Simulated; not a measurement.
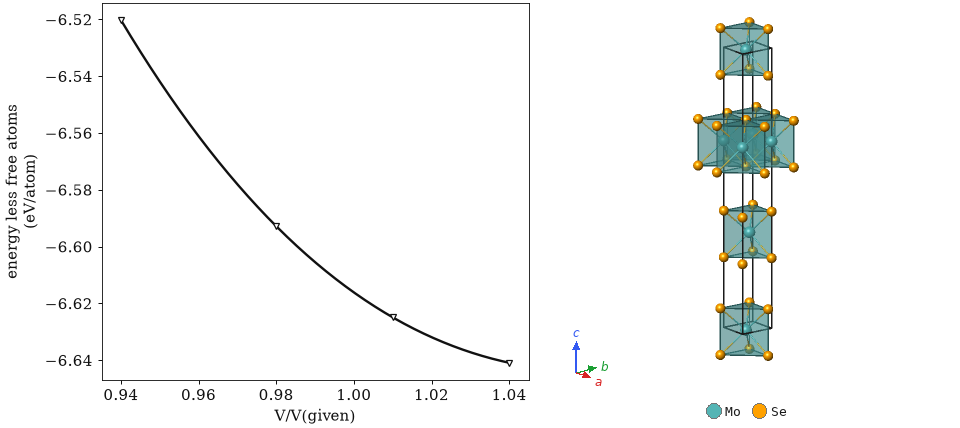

The plot gives the computed energy less free atoms against V/V(given) for MoSe₂, space group R3m (No. 160). The conventional cell is drawn beside the plot.

Starting cell:
```yaml
crystal:
  lattice:
    - [1.64600, 0.95030, 6.46400]
    - [-1.64600, 0.95030, 6.46400]
    - [0.00000, -1.90060, 6.46400]
  atoms:
    - { symbol: Mo, position: [0.66667, 0.66667, 0.66667] }
    - { symbol: Se, position: [0.25037, 0.25037, 0.25037] }
    - { symbol: Se, position: [0.41667, 0.41667, 0.41667] }
```

Method: periodic Kohn-Sham DFT of a crystal at fixed atoms, scaled to the stated factor times the given cell; pressure positive in compression, energy less spherical unpolarised free atoms. Level: PBE.

- method: all-electron LAPW
- relativity: scalar
- k mesh: 13×13×13
- occupations: Fermi–Dirac
- smearing width: 0.08 eV
- basis error target: 1 (meV/atom)
- nucleus: Gaussian

V(given) is 20.22 Å³/atom.

From this curve and the settings, what does the calculation give for the pressure at the same points?

The pressure falls from 18.2 GPa at V/V(given) 0.94 to 2.3 GPa at 1.04.

```
V/V(given)  pressure (GPa)
      0.94            18.2
      0.98            10.8
      1.01             6.2
      1.04             2.3
```

Keep in mind: the volumes run don't bracket the minimum of the energy, so any equilibrium value is extrapolated; the atomic fractions, and in a volume scan the shape, are frozen while scaling, which makes layered, chain and framework solids too stiff.

Cost: 4 timed runs behind this (inputs of 3 atoms) needed 6.6 to 7 min of wall time each, on one thread of Arm Neoverse V2. Launch command: `dft run input.yaml --threads 1 --pin off --max-ram 4096MiB --backend cpu --events-out ev --progress --plain --runs-dir out`. The hosts were shared, so the times are rough. The program was a development build.
